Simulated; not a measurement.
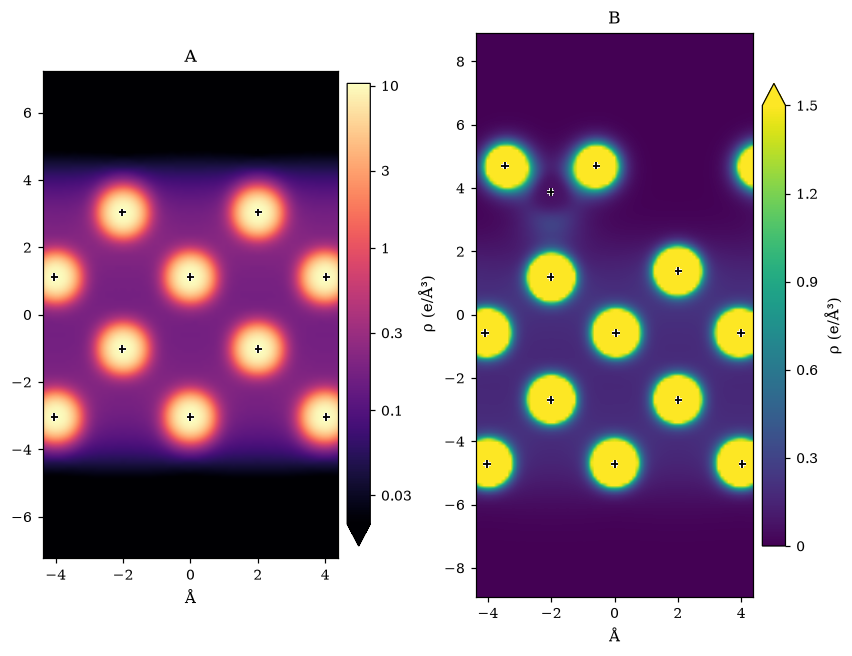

The valence pseudo-density of 2 systems, each on a plane through atoms (crosses mark nuclei in the plane).

All numbers below come from an electronic-structure code, DFT PBE+D3(BJ), scalar-relativistic, plane waves, PAW.

System 1: Ti16AlF2 (slab), the (110) plane of the calculation cell, a cut from vacuum to vacuum. Relaxed with some atoms or directions held in place (force components of up to 0.6 eV/Å remain); computed without spin polarisation.

```
CELL_PARAMETERS angstrom
5.71028 0.00000 0.00000
0.00000 5.71028 0.00000
0.00000 0.00000 25.88667
ATOMIC_POSITIONS crystal
Ti 0.25000 0.25000 0.32835
Ti 0.25000 0.75000 0.32835
Ti 0.75000 0.25000 0.32835
Ti 0.75000 0.75000 0.32835
Ti 0.50000 0.50000 0.40634
Ti 0.50000 0.00000 0.40634
Ti 0.00000 0.50000 0.40634
Ti 0.00000 0.00000 0.40634
Ti 0.74636 0.74633 0.48760
Ti 0.74344 0.25659 0.48810
Ti 0.25656 0.74341 0.48810
Ti 0.25364 0.25367 0.48760
Ti 0.00000 0.00000 0.55600
Ti 0.00000 0.50000 0.56536
Ti 0.50000 0.00000 0.56528
Ti 0.50000 0.50000 0.56368
Al 0.00000 0.00000 0.65986
F 0.17865 0.82005 0.69226
F 0.82135 0.17995 0.69226
```

System 2: Ti (slab), the (11̄0) plane of the calculation cell, a cut from vacuum to vacuum. Relaxed with some atoms or directions held in place (force components of up to 0.5 eV/Å remain); computed without spin polarisation.

```cif
data_structure
_symmetry_space_group_name_H-M 'P 1'
_symmetry_Int_Tables_number 1
_cell_length_a 5.7103
_cell_length_b 5.7103
_cell_length_c 23.0567
_cell_angle_alpha 90.000
_cell_angle_beta 90.000
_cell_angle_gamma 90.000
_cell_volume 751.82
loop_
_atom_site_label
_atom_site_type_symbol
_atom_site_fract_x
_atom_site_fract_y
_atom_site_fract_z
_atom_site_occupancy
Ti1 Ti 0.25000 0.25000 0.36866 1
Ti2 Ti 0.25000 0.75000 0.36866 1
Ti3 Ti 0.75000 0.25000 0.36866 1
Ti4 Ti 0.75000 0.75000 0.36866 1
Ti5 Ti 0.50000 0.50000 0.45622 1
Ti6 Ti 0.50000 0.00000 0.45622 1
Ti7 Ti 0.00000 0.50000 0.45622 1
Ti8 Ti 0.00000 0.00000 0.45622 1
Ti9 Ti 0.75000 0.75000 0.54931 1
Ti10 Ti 0.75000 0.25000 0.54931 1
Ti11 Ti 0.25000 0.75000 0.54931 1
Ti12 Ti 0.25000 0.25000 0.54931 1
Ti13 Ti 0.00000 0.00000 0.63210 1
Ti14 Ti 0.00000 0.50000 0.63210 1
Ti15 Ti 0.50000 0.00000 0.63210 1
Ti16 Ti 0.50000 0.50000 0.63210 1
```

Which map belongs to which system?

Answer. Panel A is system 2, Ti: the plane holds Ti. Ti–Ti (2.78 Å): the density is about 0.23 e/Å³ at the midpoint. Panel B is system 1, Ti16AlF2: the plane holds Ti, Al and F. Al–F (1.67 Å): the density is about 0.85 e/Å³ at the midpoint.

Run times: of two timed runs behind this (PBE+D3(BJ) relaxation; inputs of 16 to 19 atoms), the shorter took 27 s of wall time and the longer 2.5 min, on 4 threads of AMD EPYC 9R45 (Zen 5). Launch command: `dft run input.yaml --threads 4 --pin off --max-ram 10240MiB --backend cpu --events-out ev --progress --plain --runs-dir out`. The hosts were shared with other jobs. The program was a development build.
